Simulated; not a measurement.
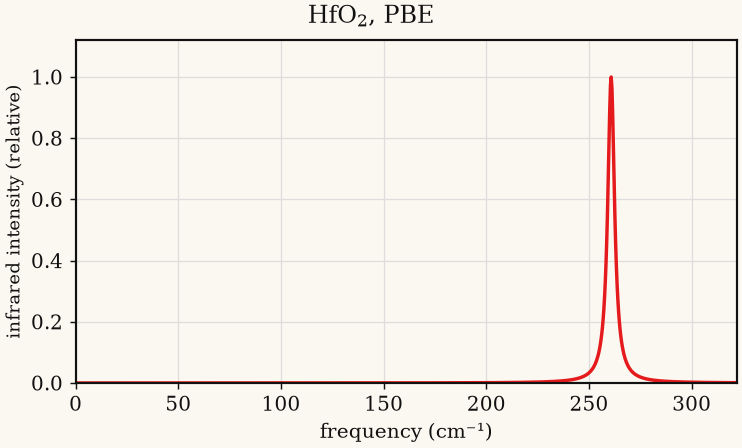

The plot gives the computed infrared spectrum of the zone-centre phonons for HfO₂, space group Fm-3m (No. 225). Lines are broadened by Lorentzians of 4 cm⁻¹ full width; the spectrum is scaled to its strongest line. These are zero-field (TO) frequencies; inactive modes don't show.

Structure:
```cif
data_structure
_symmetry_space_group_name_H-M 'P 1'
_symmetry_Int_Tables_number 1
_cell_length_a 3.5515
_cell_length_b 3.5515
_cell_length_c 3.5515
_cell_angle_alpha 60.000
_cell_angle_beta 60.000
_cell_angle_gamma 60.000
_cell_volume 31.68
loop_
_atom_site_label
_atom_site_type_symbol
_atom_site_fract_x
_atom_site_fract_y
_atom_site_fract_z
_atom_site_occupancy
Hf1 Hf 0.00000 0.00000 0.00000 1
O1 O 0.25000 0.25000 0.25000 1
O2 O 0.75000 0.75000 0.75000 1
```

Computed with an electronic-structure code: infrared-active and silent optical phonons at the zone centre of an insulator with atoms at rest in the given cell, intensity summed over the level, zero macroscopic field, imaginary frequencies are negative; PAW. Level: PBE, no spin polarisation.

```json
{"setting": "wave cutoff", "value": "420 eV"}
{"setting": "k mesh", "value": "8×8×8"}
{"setting": "occupations", "value": "fixed"}
{"setting": "pressure", "value": "12 GPa"}
```

Q: Which are the strongest infrared lines?

A: The strongest infrared line is at 260.8 cm⁻¹, the only infrared-active level.

Time and hardware: the PBE phonon run behind this took 48 s (wall time) on one thread of Arm Neoverse V1, with a peak memory of 0.57 GiB. Command: `dft run input.yaml --threads 1 --pin off --max-ram 3072MiB --backend cpu --events-out ev --progress --plain --runs-dir out`. The host was shared, and the program was a development build.
